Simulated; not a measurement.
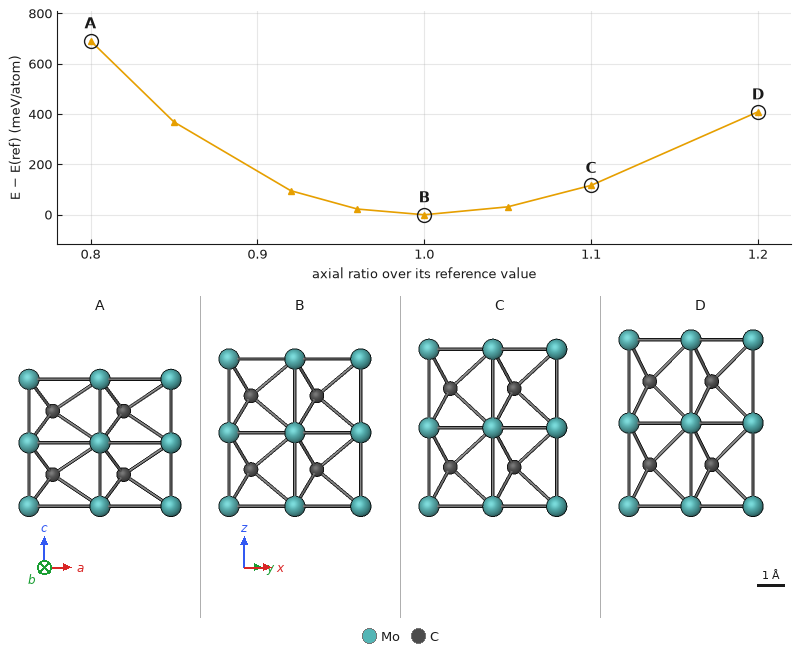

Energy scan for solid MoC (P-6m2), in which the ratio of the cell's length along z to its lengths across, counted as 1 for the reference, is changed at fixed volume (a c/a path), with the atoms kept at their fractional coordinates. x, y and z are the Cartesian axes of the input. The lettered frames are marked on the plot. The picture is a ball-and-stick view of the cell of the calculation, repeated 2 × 3 × 2 with one cell outlined, seen along the b axis.

These are results of DFT PBEsol, scalar-relativistic, plane waves, PAW, not measurements. (plane-wave cutoff 420 eV; k-point mesh 21 × 21 × 18; occupations gaussian; smearing width 0.15 eV; no spin polarisation). Energies (free energies at the smearing named) are counted from the cell as listed in its source, which wasn't relaxed.

> What does the scan show?

The lowest computed point lies at the relative ratio 1.00 (0 meV/atom). The unrelaxed reference is under a pressure of −6.9 GPa. The distortion keeps the space group P-6m2. At the relative ratio 0.80 the cell of the drawing goes a 2.912 → 3.137 Å, b 2.912 → 3.137 Å, c 2.820 → 2.431 Å.

Timing: 8 of the runs behind this (PBEsol single point; inputs of 2 atoms) needed 18 to 28 s of wall time each (median 19 s), on one thread (processor not recorded). The program was a development build.
